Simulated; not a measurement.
# What a change does: single-point calculation on ZrNb

System: ZrNb (Cmmm, 2 atoms in the cell).
Method of run A: DFT LDA, scalar-relativistic, plane waves, PAW, no spin polarisation.

The structure derives from a Materials Project entry. Text and figures count atoms from 1; the logs count them from 0 in places.

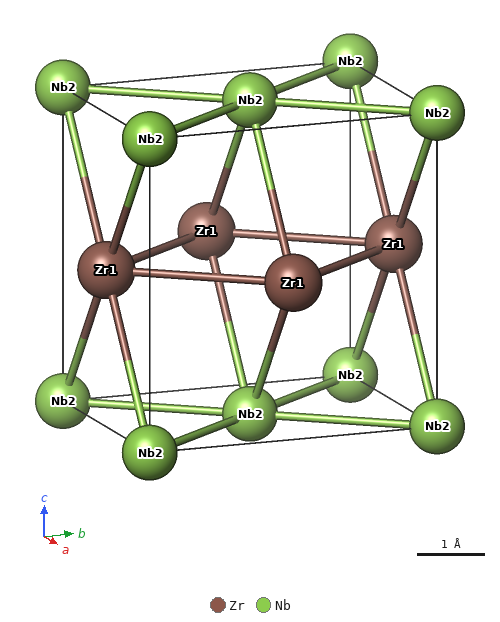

The structure (ball-and-stick view of the cell 2 times as large as that of the calculation, set on its symmetry axes, seen slightly off an axis; atoms are numbered from 1 in the order of the input). Near neighbours in the crystal (not all of them lie inside the picture): Zr has 4 Nb at 3.03 Å and 4 Zr at 2.94 Å; Nb has 4 Nb at 2.94 Å and 4 Zr at 3.03 Å.

### Input, run A
```yaml
crystal:
  lattice:
    - [1.79759646, -2.32977598, 0.0]
    - [1.79759646, 2.32977598, 0.0]
    - [0.0, 0.0, 4.869488]
  atoms:
    - { symbol: Zr, position: [0.5, 0.5, 0.5] }
    - { symbol: Nb, position: [0.0, 0.0, 0.0] }
basis:
  ecutwfc: 420
kpoints:
  mp_grid: { grid: [16, 16, 10] }
hamiltonian:
  xc: lda
scf:
  occupations: { method: gaussian, width: 0.15 }
output:
  forces: true
  stress: true
  eigenvalues: true
```

Command:
```bash
dft run input.yaml --threads 1 --pin off --max-ram 1228MiB --backend cpu --events-out ev --progress --plain --runs-dir out
```

Hardware: 1 thread of an Arm (aarch64) CPU, shared host.

### Output, shortened to warnings, some set-up lines, iterations and results (run A)
```
Basis set: ecut = 420 eV, 785 PW (Γ)
Symmetry: 8 space group operations
k-points: 438 of 2560
Initial density: superposition of atomic densities (neutral atoms: chi_scale 0, normalization atom), corrected by the library's trained network
[...]
SCF iter   1: F=—  HF=-8519.768628 eV  |F-HF|=—  |Δ(HF+E_count)|=         —  Δρ=5.87e-3  dr2=4.47e-3  ethr=1.77e-3  ⟨swp⟩=5.0  Hψ=31588  notcnv=0
SCF iter   2: F=—  HF=-8519.768798 eV  |F-HF|=—  |Δ(HF+E_count)|=   1.69e-4  Δρ=3.32e-3  dr2=1.58e-3  ethr=1.79e-5  ⟨swp⟩=1.9  Hψ=12681  notcnv=0
SCF iter   3: F=—  HF=-8519.768730 eV  |F-HF|=—  |Δ(HF+E_count)|=   6.76e-5  Δρ=3.04e-4  dr2=2.57e-5  ethr=6.32e-6  ⟨swp⟩=2.0  Hψ=12803  notcnv=0
SCF iter   4: F=—  HF=-8519.768723 eV  |F-HF|=—  |Δ(HF+E_count)|=   7.43e-6  Δρ=7.65e-5  dr2=4.55e-6  ethr=1.03e-7  ⟨swp⟩=2.0  Hψ=12967  notcnv=0
SCF iter   5: F=—  HF=-8519.768722 eV  |F-HF|=—  |Δ(HF+E_count)|=   5.61e-7  Δρ=3.79e-5  dr2=5.86e-7  ethr=1.82e-8  ⟨swp⟩=2.2  Hψ=9228  notcnv=0
SCF iter   6: F=-8519.768722 eV  HF=-8519.768722 eV  |F-HF|=3.43e-8  |Δ(HF+E_count)|=   1.66e-7  Δρ=1.45e-5  dr2=5.39e-8  ethr=4.00e-10  ⟨swp⟩=4.3  Hψ=25111  notcnv=0
SCF 1 converged in 6 iterations: F = -8519.768722 eV  dr2 = 5.39e-8
SCF converged after 6 iterations
Free energy (F): -8519.768722 eV
Harris-Foulkes:  -8519.768722 eV  (|F-HF|=3.43e-8)
Internal energy: -8519.726440 eV  (E = F + TS)
E sigma→0 (E₀):  -8519.747581 eV
Entropy (-TS):   -0.042282 eV (-21.141 meV/atom)
Fermi energy:    15.421822 eV
--- Per-component energies (eV) ---
  E_band       = -172.144338
  E_kinetic    = 728.120878
  E_local      = -1347.174133  (includes V_loc(G=0)·N_el)
  E_nonlocal   = 209.976210
  E_hartree    = 417.204398
  E_xc         = -334.251915
  E_vxc        = -402.405903  (∫ρ·V_xc dr)
  E_paw        = -5814.661186  (= ΣΔE_a)
  E_vpaw       = -195.064623  (= ΣTr[D̂ρ^β])
  E_aug_tail   = 0.000029  (compensation charges beyond the density's cutoff)
  E_ewald      = -2379.736816
  E_core_change = 0.796095  (= ΣΔE_core)
  E_smearing   = -0.042282  (= −TS)
  E_closure    = 0.000000  (closes the sum)
  Σ components = -8519.768722   (vs F -8519.768722, Δ=0.00e0)
--- Forces (eV/Å), atoms counted from 1 ---
  atom   1  Zr    -0.00000000     0.00000000     0.00000000
  atom   2  Nb     0.00000000     0.00000000     0.00000000
  max |Σ_I F_I| component: 6.11e-30 eV/Å
--- Stress (GPa, compression-positive) ---
      -10.815318       0.000000       0.000000
        0.000000      -7.318931       0.000000
        0.000000       0.000000      -8.724168
  P = ⅓ Tr σ = -8.9528 GPa (-89.528 kbar)
```

For run B the input was changed thus:
```diff
-    - [1.79759646, -2.32977598, 0.0]
-    - [1.79759646, 2.32977598, 0.0]
+    - [1.61697672, -2.58592936, 0.0]
+    - [1.61697672, 2.58592936, 0.0]
```

Predict how the results change.

With the same functional and potentials, run B lies 4.6 meV per atom higher. The pressure goes from −8.95 to −8.73 GPa. The volume per atom goes from 20.39 to 20.36 Å³. The SCF takes 7 iterations against 6. The plane waves at Γ go from 785 to 789.

### Output, shortened to warnings, some set-up lines, iterations and results (run B)
```
Basis set: ecut = 420 eV, 789 PW (Γ)
Symmetry: 8 space group operations
k-points: 438 of 2560
Initial density: superposition of atomic densities (neutral atoms: chi_scale 0, normalization atom), corrected by the library's trained network
[...]
SCF iter   1: F=—  HF=-8519.769279 eV  |F-HF|=—  |Δ(HF+E_count)|=         —  Δρ=9.29e-3  dr2=1.06e-1  ethr=1.77e-3  ⟨swp⟩=5.0  Hψ=31480  notcnv=0
SCF iter   2: F=—  HF=-8519.766421 eV  |F-HF|=—  |Δ(HF+E_count)|=   2.86e-3  Δρ=7.22e-3  dr2=7.36e-2  ethr=4.26e-4  ⟨swp⟩=1.0  Hψ=10950  notcnv=0
SCF iter   3: F=—  HF=-8519.759654 eV  |F-HF|=—  |Δ(HF+E_count)|=   6.77e-3  Δρ=1.61e-3  dr2=7.26e-4  ethr=2.94e-4  ⟨swp⟩=1.3  Hψ=7541  notcnv=0
SCF iter   4: F=—  HF=-8519.759559 eV  |F-HF|=—  |Δ(HF+E_count)|=   9.42e-5  Δρ=4.74e-4  dr2=9.95e-5  ethr=2.90e-6  ⟨swp⟩=2.3  Hψ=12490  notcnv=0
SCF iter   5: F=—  HF=-8519.759532 eV  |F-HF|=—  |Δ(HF+E_count)|=   2.72e-5  Δρ=1.16e-4  dr2=1.62e-5  ethr=3.98e-7  ⟨swp⟩=2.0  Hψ=11848  notcnv=0
SCF iter   6: F=—  HF=-8519.759531 eV  |F-HF|=—  |Δ(HF+E_count)|=   1.54e-6  Δρ=1.89e-5  dr2=1.27e-7  ethr=6.46e-8  ⟨swp⟩=1.2  Hψ=7487  notcnv=0
SCF iter   7: F=-8519.759531 eV  HF=-8519.759531 eV  |F-HF|=7.97e-10  |Δ(HF+E_count)|=   1.24e-8  Δρ=3.79e-6  dr2=1.62e-9  ethr=4.00e-10  ⟨swp⟩=4.5  Hψ=22933  notcnv=0
SCF 1 converged in 7 iterations: F = -8519.759531 eV  dr2 = 1.62e-9
SCF converged after 7 iterations
Free energy (F): -8519.759531 eV
Harris-Foulkes:  -8519.759531 eV  (|F-HF|=7.97e-10)
Internal energy: -8519.719688 eV  (E = F + TS)
E sigma→0 (E₀):  -8519.739609 eV
Entropy (-TS):   -0.039843 eV (-19.921 meV/atom)
Fermi energy:    15.442066 eV
--- Per-component energies (eV) ---
  E_band       = -171.243075
  E_kinetic    = 728.407691
  E_local      = -1348.229580  (includes V_loc(G=0)·N_el)
  E_nonlocal   = 210.151030
  E_hartree    = 418.033311
  E_xc         = -334.322604
  E_vxc        = -402.501419  (∫ρ·V_xc dr)
  E_paw        = -5814.721460  (= ΣΔE_a)
  E_vpaw       = -195.137768  (= ΣTr[D̂ρ^β])
  E_aug_tail   = 0.000029  (compensation charges beyond the density's cutoff)
  E_ewald      = -2379.834199
  E_core_change = 0.796095  (= ΣΔE_core)
  E_smearing   = -0.039843  (= −TS)
  E_closure    = 0.000000  (closes the sum)
  Σ components = -8519.759531   (vs F -8519.759531, Δ=0.00e0)
--- Forces (eV/Å), atoms counted from 1 ---
  atom   1  Zr     0.00000000     0.00000000     0.00000000
  atom   2  Nb     0.00000000     0.00000000     0.00000000
  max |Σ_I F_I| component: 6.31e-30 eV/Å
--- Stress (GPa, compression-positive) ---
       -7.010247       0.000000       0.000000
        0.000000     -10.767228       0.000000
        0.000000       0.000000      -8.403228
  P = ⅓ Tr σ = -8.7269 GPa (-87.269 kbar)
```

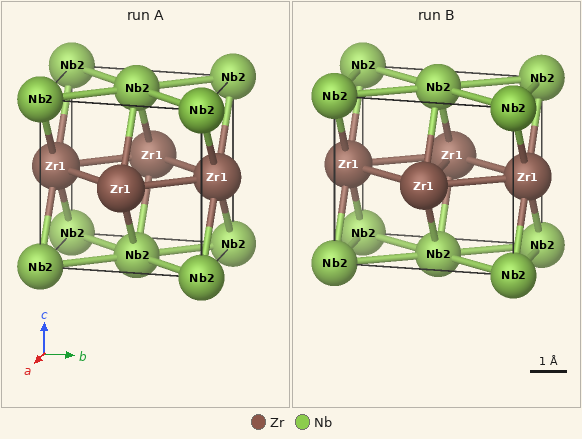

The two input geometries at one scale (ball-and-stick view of the cell 2 times as large as that of the calculation, set on its symmetry axes, seen slightly off an axis). The atoms keep their places relative to the cell (all moves are under 0.005 Å). Cell: a 3.595 → 3.234 Å (−10.0 %), b 4.660 → 5.172 Å (+11.0 %), c stays at 4.869 Å. Volume −0.2 %. Among the contacts that change: Nb2–Nb2 3.595 → 3.234 Å, Zr1–Zr1 3.595 → 3.234 Å, Zr1–Nb2 3.026 → 2.923 Å.

### The two runs side by side

```tsv
quantity	run A	run B
outcome	converged	converged
free energy per atom (eV)	−4259.8844	−4259.8798
energy per atom, smearing taken to zero (eV)	−4259.8738	−4259.8698
gap on the mesh (eV)	0.00	0.00
pressure (GPa)	−8.95	−8.73
volume per atom (Å³)	20.39	20.36
largest force (eV/Å)	0.000	0.000
SCF iterations	6	7
irreducible k-points	438	438
plane waves at Γ	785	789
wall time (shared host)	15 s	21 s
```

For run A: The cell is under a tension of 9.0 GPa at this level, so it is not at its equilibrium volume. For run B: The cell is under a tension of 8.7 GPa at this level, so it is not at its equilibrium volume.
